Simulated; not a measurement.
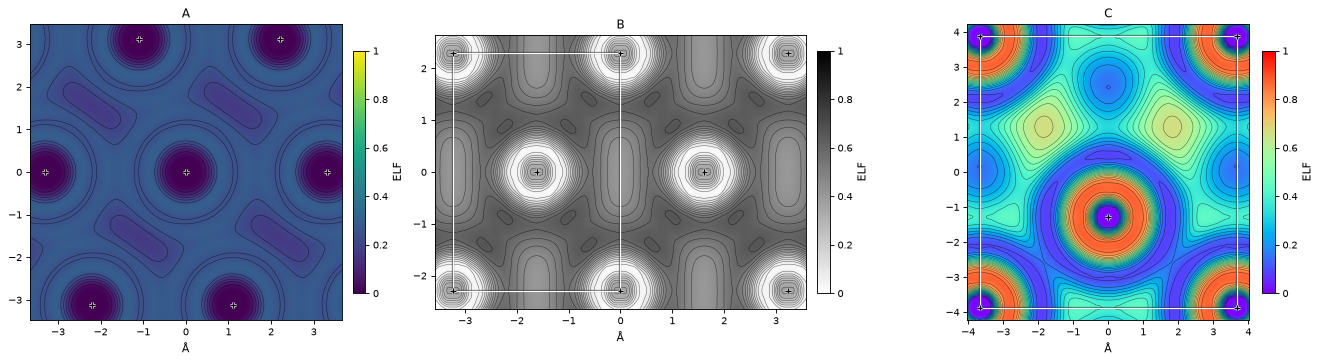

The electron localisation function of 3 systems, each on a plane through atoms (crosses mark nuclei in the plane).

Level of theory: DFT PBE, scalar-relativistic, plane waves, PAW.

System 1: Ba, the (010) plane of the calculation cell. Space group P6₃/mmc; a structure from a database of computed crystals, not necessarily the ambient phase.

System 2: Al, the (011) plane of the conventional cell. Space group Im-3m; a structure from a database of computed crystals, not necessarily the ambient phase; computed without spin polarisation.

```xyz
2
Lattice="3.2365 0.0000 0.0000 0.0000 3.2365 0.0000 0.0000 0.0000 3.2365" Properties=species:S:1:pos:R:3 pbc="T T T"
Al    0.0000    0.0000    0.0000
Al    1.6182    1.6182    1.6182
```

System 3: In, the (100) plane of the calculation cell. Space group Im-3m; a structure from a database of computed crystals, not necessarily the ambient phase.

Match each panel to its system.

Panel A is system 3, In: the plane holds In. In–In (3.31 Å): the ELF is about 0.30 at the midpoint; no localised pair shows between them. Panel B is system 2, Al: the plane holds Al. Al–Al (2.80 Å): the ELF peaks at about 0.65 between the atoms. Panel C is system 1, Ba: the plane holds Ba. Ba–Ba (4.49 Å): the ELF is about 0.15 at the midpoint: no localised pair shows between them.

Run times: 3 timed runs behind this (PBE cell relaxation) needed 11 to 57 s of wall time each, on one thread of AMD EPYC 7R43 (Zen 3). Launch command: `dft run input.yaml --threads 1 --pin off --max-ram 2560MiB --backend cpu --events-out ev --progress --plain --runs-dir out`. The hosts were shared, and the program was a development build.
